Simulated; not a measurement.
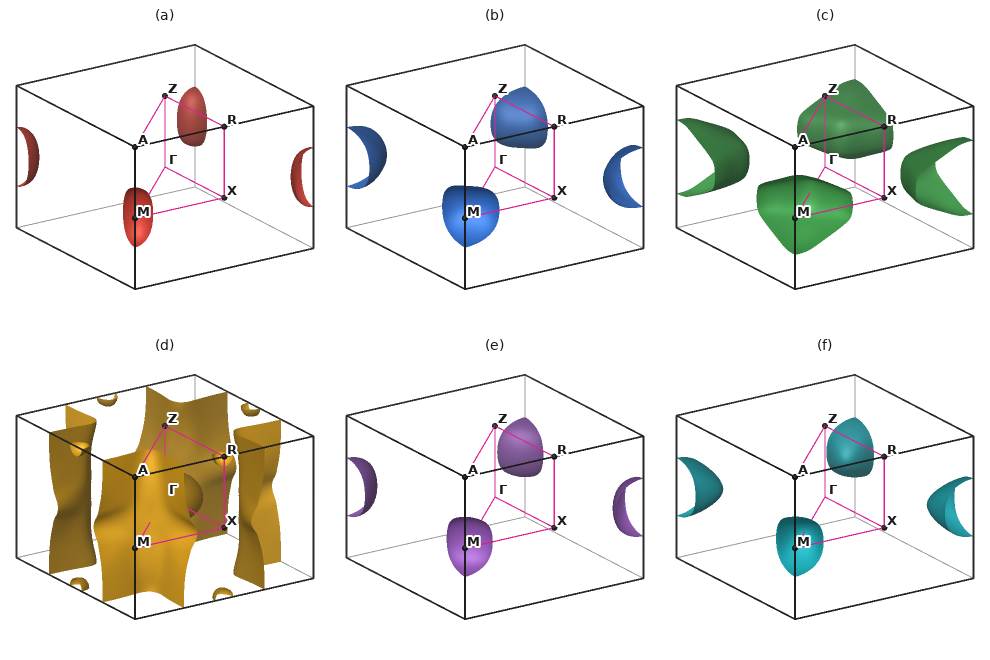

A computed Fermi surface in the first Brillouin zone. Each panel holds one band. The brighter face of a sheet looks towards empty states. Six of 9 bands are drawn.

Which Bravais lattice has this zone?

Primitive tetragonal.

What do the sheets look like?

Panel (a): one hole pocket centred at M (1.0 % of the zone).
Panel (b): one hole pocket centred at M (3.2 % of the zone).
Panel (c): one hole pocket centred at M (11 % of the zone) and specks under 0.04 % of the zone, which the mesh doesn't resolve and which may come from the interpolation.
Panel (d): one hole pocket centred at Γ (2.2 % of the zone), two hole pockets centred at R (each 0.11 % of the zone) and one open hole tube parallel to Γ–Z.
Panel (e): one hole pocket centred at M (2.0 % of the zone).
Panel (f): one hole pocket centred at M (3.0 % of the zone).
A pocket cut by a face of the zone is counted once with the part on the opposite face.

The surface was computed for MnFe (space group P4/mmm, No. 123); other compounds with the same structure and electron count can look alike.

Computed with an electronic-structure code, DFT PBE, scalar-relativistic, plane waves, PAW; levels and slopes on a dense k mesh at the converged density. Collinear spin polarisation. k mesh for the levels: 26×26×20. Cell and positions as given, without relaxation (residual pressure 7 GPa). The cell comes from a database of computed structures, not from a measurement.

The run ends with moments that cancel, the order reached from its starting moments, not necessarily the lowest. A band edge lies within 0.03 eV of the Fermi level, so pockets and density of states there aren't settled. Necks and pockets thinner than about two mesh steps aren't resolved, so separate pockets may in truth be joined.

Time and hardware: the run behind this (2 atoms in its input) needed 70 s of wall time on one thread of Arm Neoverse V2, with a peak memory of 0.7 GiB. Launch command: `dft run input.yaml --threads 1 --pin off --max-ram 3072MiB --backend cpu --events-out ev --progress --plain --runs-dir out`. The host was shared with other jobs. The program was a development build.
